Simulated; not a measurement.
## SrHg: geometry relaxation (part 2 of 2)

SrHg (slab, 4 atoms in the cell); DFT PBE, scalar-relativistic, plane waves, PAW, no spin polarisation; cutoff 420 eV, 7×7×1 k-mesh, Gaussian smearing of 0.1 eV. The structure derives from an entry of the Crystallography Open Database. The input holds or restrains some coordinates. It belongs to a series of runs on one base structure; here: clean slab, lower half held.

Geometry of the input (Å; fractional positions):
```
4.0159  0.0000  0.0000
0.0000  4.0159  0.0000
0.0000  0.0000  23.0239
Sr 0.5000  0.5000  0.3692
Hg 0.0000  0.0000  0.4564
Sr 0.5000  0.5000  0.5436
Hg 0.0000  0.0000  0.6308
```

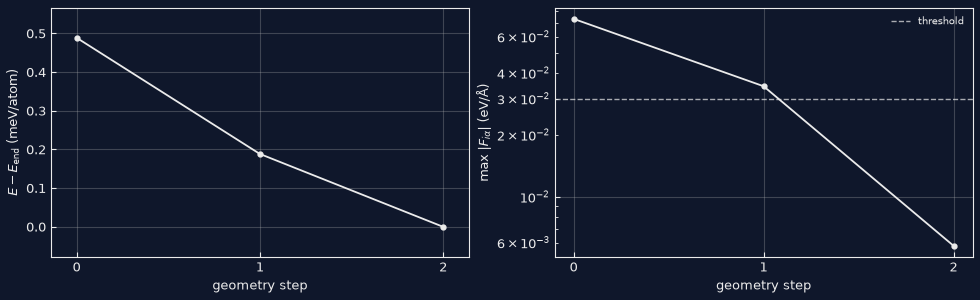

Figure 1. Progress of the restrained relaxation, step by step (the first geometry is step 0 here and step 1 in the log).

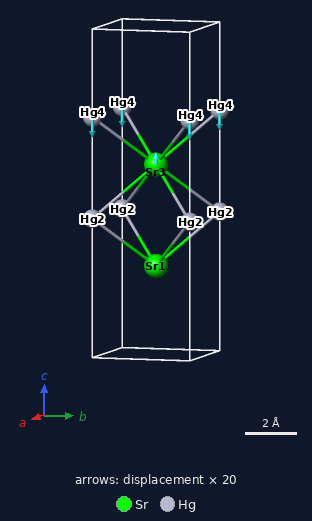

Figure 2. The starting structure with the displacements as teal arrows, magnified 20 times (ball-and-stick view of the cell of the calculation, with the vacuum cut short, seen slightly off an axis). Over 2 geometry steps the energy falls by 0.5 meV per atom. The largest force component left free by the constraints goes from 0.073 to 0.0058 eV/Å. The largest move is that of Hg4, 0.040 Å. By element the largest moves are Hg 0.040 Å, Sr 0.025 Å. The cell stays as it was. Among the contacts that change: Sr3–Hg4 3.478 → 3.441 Å, Hg2–Sr3 3.478 → 3.492 Å. (Atoms are counted from 1 in the order of the input.)

```
SCF converged after 9 iterations
Free energy (F): -34716.203367 eV
Harris-Foulkes:  -34716.203367 eV  (|F-HF|=1.02e-8)
Internal energy: -34716.177540 eV  (E = F + TS)
E sigma→0 (E₀):  -34716.190453 eV
Entropy (-TS):   -0.025827 eV (-6.457 meV/atom)
Fermi energy:    1.434660 eV
Dipole field:    D = -0.037847 V/Å  (p = -0.077663 e·Å, saw-weighted, corrected)
Work function:   Φ+ = 3.7824 eV   Φ− = 2.9110 eV
Levels:          The Fermi level and band energies are counted from a zero that moves with the ramp; work functions are not
--- Per-component energies (eV) ---
  E_band       = -1664.701552
  E_kinetic    = 1694.127139
  E_local      = -41923.566576  (includes V_loc(G=0)·N_el)
  E_nonlocal   = 547.223092
  E_hartree    = 19914.226344
  E_xc         = -785.429160
  E_vxc        = -845.713161  (∫ρ·V_xc dr)
  E_paw        = -25278.256210  (= ΣΔE_a)
  E_vpaw       = -965.965678  (= ΣTr[D̂ρ^β])
  E_aug_tail   = 0.001855  (compensation charges beyond the density's cutoff)
  E_efield     = 0.001470  (sawtooth field / dipole correction)
  E_vefield    = 0.741895  (∫n·V_field dr)
  E_ewald      = 11115.494508
  E_smearing   = -0.025827  (= −TS)
  E_closure    = 0.000000  (closes the sum)
  Σ components = -34716.203367   (vs F -34716.203367, Δ=0.00e0)
--- Forces (eV/Å), atoms counted from 1 ---
  atom   1  Sr     0.00000000     0.00000000     0.26388195
  atom   2  Hg     0.00000000     0.00000000    -0.25394113
  atom   3  Sr     0.00000000     0.00000000    -0.00578710
  atom   4  Hg     0.00000000     0.00000000    -0.00416370
  max |Σ_I F_I| component: 9.98e-6 eV/Å
--- Band table (eV; the first three rows and the last of 10) ---
  k-point 0: bands = ["-113.7582", "-113.7173", "-62.1977", "-62.1935", "-62.1935", "-62.1381", "-62.1304", "-62.1304", "-35.1181", "-34.6862", "-17.1824", "-16.9985", "-16.9985", "-16.7199", "-16.6193", "-16.6193", "-5.8141", "-5.7525", "-5.7249", "-5.5965", "-5.5740", "-5.5740", "-5.5279", "-5.4988", "-5.4988", "-5.4519", "-4.8167", "-3.6721", "-0.5437", "1.2285", "2.3886", "2.6833", "2.8564", "3.9307", "3.9307", "4.0465"]
  k-point 1: bands = ["-113.7582", "-113.7173", "-62.1977", "-62.1936", "-62.1935", "-62.1381", "-62.1305", "-62.1304", "-35.1161", "-34.6841", "-17.1778", "-17.0360", "-16.9953", "-16.7147", "-16.6600", "-16.6157", "-5.7863", "-5.7249", "-5.6924", "-5.6110", "-5.5796", "-5.5623", "-5.5453", "-5.5243", "-5.4986", "-5.4720", "-4.5998", "-3.5398", "-0.3028", "1.3495", "2.4610", "2.5578", "2.8628", "3.4082", "4.0732", "4.1420"]
  k-point 2: bands = ["-113.7582", "-113.7173", "-62.1977", "-62.1938", "-62.1934", "-62.1381", "-62.1308", "-62.1304", "-35.1116", "-34.6793", "-17.1675", "-17.1187", "-16.9881", "-16.7500", "-16.7028", "-16.6075", "-5.7607", "-5.6887", "-5.6765", "-5.6149", "-5.5947", "-5.5814", "-5.5724", "-5.5166", "-5.4983", "-5.4569", "-3.9950", "-3.1738", "0.3089", "1.0551", "1.9064", "2.2744", "2.8183", "3.1831", "3.9668", "4.0164"]
  k-point 9: bands = ["-113.7582", "-113.7173", "-62.1976", "-62.1940", "-62.1940", "-62.1380", "-62.1309", "-62.1309", "-35.0981", "-34.6651", "-17.1598", "-17.1588", "-17.1404", "-16.7916", "-16.7903", "-16.6728", "-5.7513", "-5.6839", "-5.6693", "-5.6661", "-5.6190", "-5.6103", "-5.6088", "-5.3907", "-5.3852", "-5.2723", "-2.5667", "-1.7142", "0.9865", "0.9975", "1.3621", "1.8556", "2.0054", "3.0936", "3.7125", "3.7770"]
--- Relaxed structure (3 steps of the walk, 3 accepted, 0 SCFs on fresh bases) ---
  F+E_penalty+E_count = -34716.20336669 eV   max|allowed force component| = 5.787e-3 eV/Å
  atoms:
    - { symbol: Sr, position: [0.5, 0.5, 0.3691821609] }
    - { symbol: Hg, position: [0.0, 0.0, 0.45639405359999996] }
    - { symbol: Sr, position: [0.5, 0.5, 0.5446801214367754] }
    - { symbol: Hg, position: [-2.6976095258567765e-35, 0.0, 0.6290759732594867] }
```

Trajectory as extended XYZ (Å, eV, eV/Å), 3 frames, from step=1 to step=3
```
4
Lattice="4.0159 0.0000 0.0000 0.0000 4.0159 0.0000 0.0000 0.0000 23.0239" Properties=species:S:1:pos:R:3:forces:R:3 step=1 energy=-34716.20141
Sr    2.0080    2.0080    8.5000    0.0000   0.0000   0.2380
Hg    0.0000    0.0000   10.5080    0.0000   0.0000  -0.2632
Sr    2.0080    2.0080   12.5159    0.0000   0.0000   0.0732
Hg    0.0000    0.0000   14.5239    0.0000   0.0000  -0.0492
4
Lattice="4.0159 0.0000 0.0000 0.0000 4.0159 0.0000 0.0000 0.0000 23.0239" Properties=species:S:1:pos:R:3:forces:R:3 step=2 energy=-34716.20261
Sr    2.0080    2.0080    8.5000    0.0000   0.0000   0.2530
Hg    0.0000    0.0000   10.5080    0.0000   0.0000  -0.2523
Sr    2.0080    2.0080   12.5321    0.0000   0.0000   0.0337
Hg    0.0000    0.0000   14.5161    0.0000   0.0000  -0.0345
4
Lattice="4.0159 0.0000 0.0000 0.0000 4.0159 0.0000 0.0000 0.0000 23.0239" Properties=species:S:1:pos:R:3:forces:R:3 step=3 energy=-34716.20337
Sr    2.0080    2.0080    8.5000    0.0000   0.0000   0.2639
Hg    0.0000    0.0000   10.5080    0.0000   0.0000  -0.2539
Sr    2.0080    2.0080   12.5406    0.0000   0.0000  -0.0058
Hg    0.0000    0.0000   14.4838    0.0000   0.0000  -0.0042
```

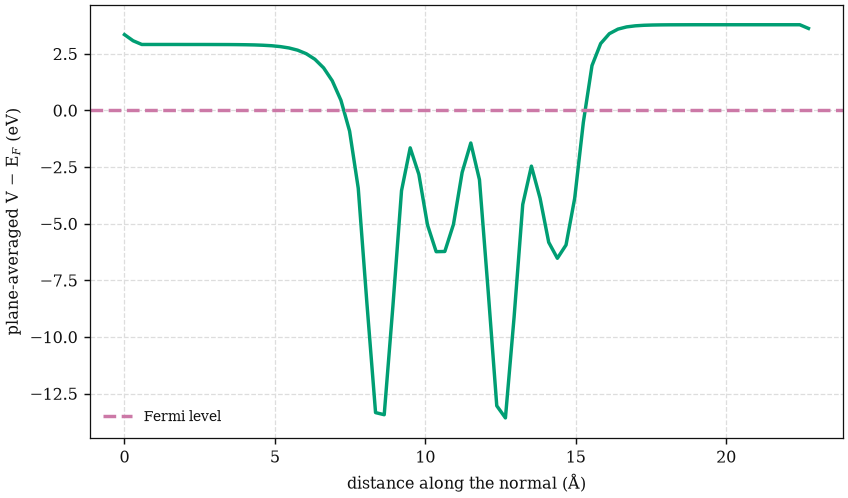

Figure 3. Plane average of the electrostatic potential energy of an electron across the cell, from the Fermi level. The vacuum level lies 3.78 eV above the Fermi level on the upper side and 2.91 eV on the lower.

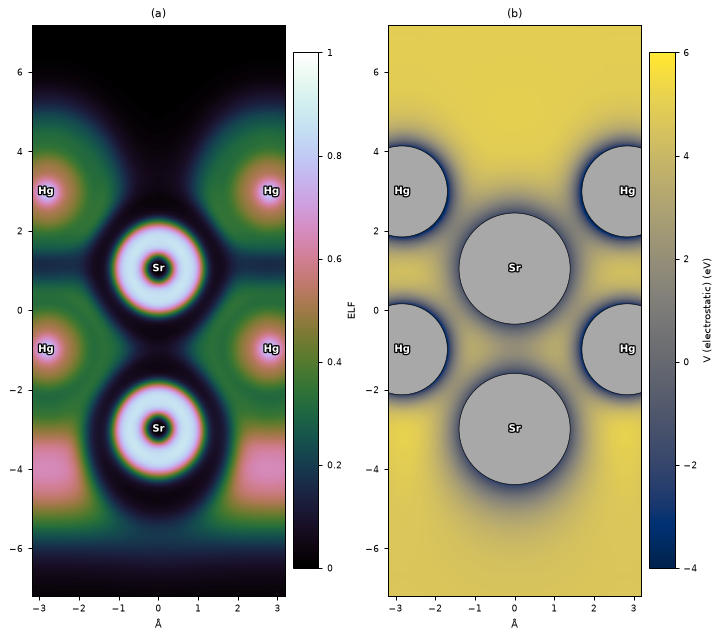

Figure 4. (a) electron localisation function; (b) electrostatic potential energy of an electron on the (110) plane of the calculation cell, a cut from vacuum to vacuum. Grey discs, where drawn, cover atomic cores. Sr–Hg (3.44 Å): the ELF is about 0.15 at the midpoint; no shared electron pair. Sr–Hg (3.49 Å): the ELF is about 0.20 at the midpoint (no localised pair between them). The strong features right at Sr and Hg lie inside the PAW spheres (semicore, d or f shells) and say nothing about bonding. The plotted fields are those of the smooth pseudo-waves, so they aren't physical inside the PAW spheres.

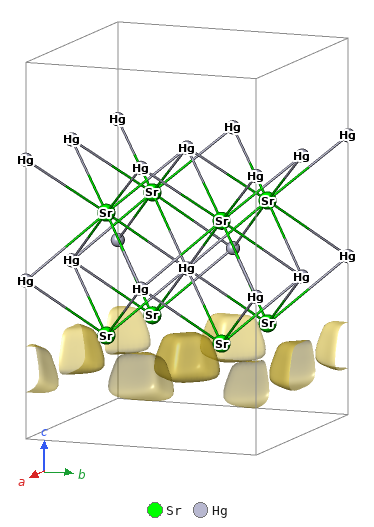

Figure 5. Isosurface of the ELF at 0.5 (yellow), seen slightly off an axis. Only the valence region is drawn (cores and ρ < 0.01 e/Å³ removed). Sticks mark near contacts. Values along some short contacts: Sr–Hg (3.44 Å): the ELF is about 0.15 at the midpoint; no shared electron pair. Sr–Hg (3.49 Å): the ELF is about 0.20 at the midpoint; no shared electron pair.

Results in brief

```csv
quantity,value
outcome,converged under the restraints of the input
electrons treated,60
free energy,−34716.2034 eV
"work function, top face",3.78 eV
"work function, bottom face",2.91 eV
Fermi energy,1.435 eV
gap on the k-point mesh,none (metallic)
final volume,371.32 Å³
work function (upper face),3.78 eV
"largest force (length of the vector) at the end, held atoms and coordinates included",0.264 eV/Å
wall time,84 s
peak memory,0.5 GiB
```

Notes

Spin–orbit coupling is left out, which matters for Hg.

Hardware: one thread of Arm Neoverse N1. The host was shared with other jobs. The program was a development build.
